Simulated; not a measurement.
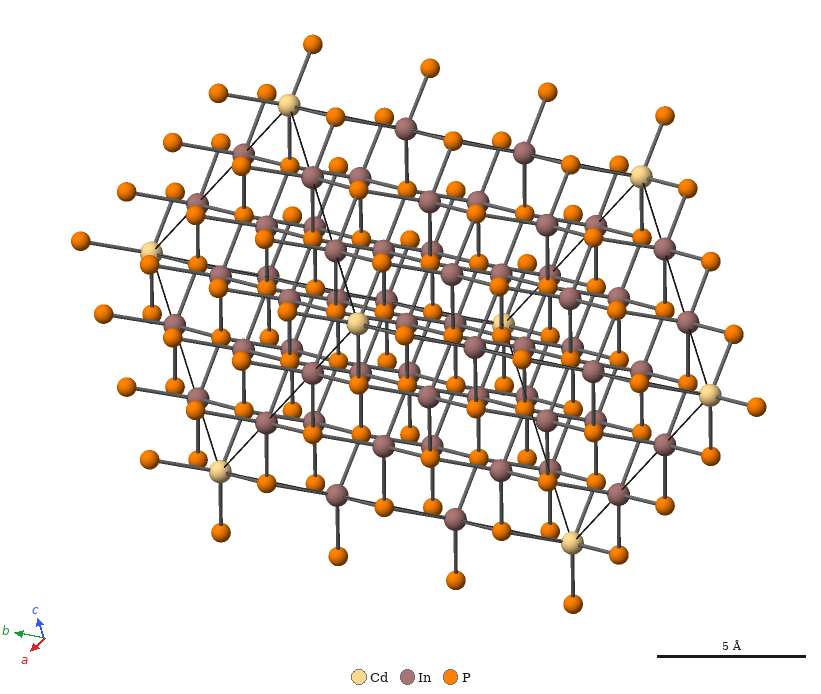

Ball-and-stick drawing of the structure, looking from a general direction. Lines trace the edges of the simulation cell. A few atoms beyond the faces are included.

In words:

The solid is CdIn$_{26}$P$_{27}$. It has 54 atoms to the cell (1 Cd, 26 In, 27 P). Cd is surrounded by four P in a tetrahedral arrangement at about 2.6 Å. Each In atom has four P in a tetrahedral arrangement at about 2.6 Å around it. The bonds build a three-dimensional framework.

The cell started as a structure listed in the Materials Project, repeated into a supercell with a point defect put in. The atoms were relaxed in a fixed cell with the program, DFT PBE, scalar-relativistic, plane waves, PAW.

The PBE relaxation behind this (54 atoms in its input) needed 28 min of wall time on 8 threads of AMD EPYC (Zen 3), with a peak memory of 16 GiB. The host was shared, so the time is rough. The program was a development build.
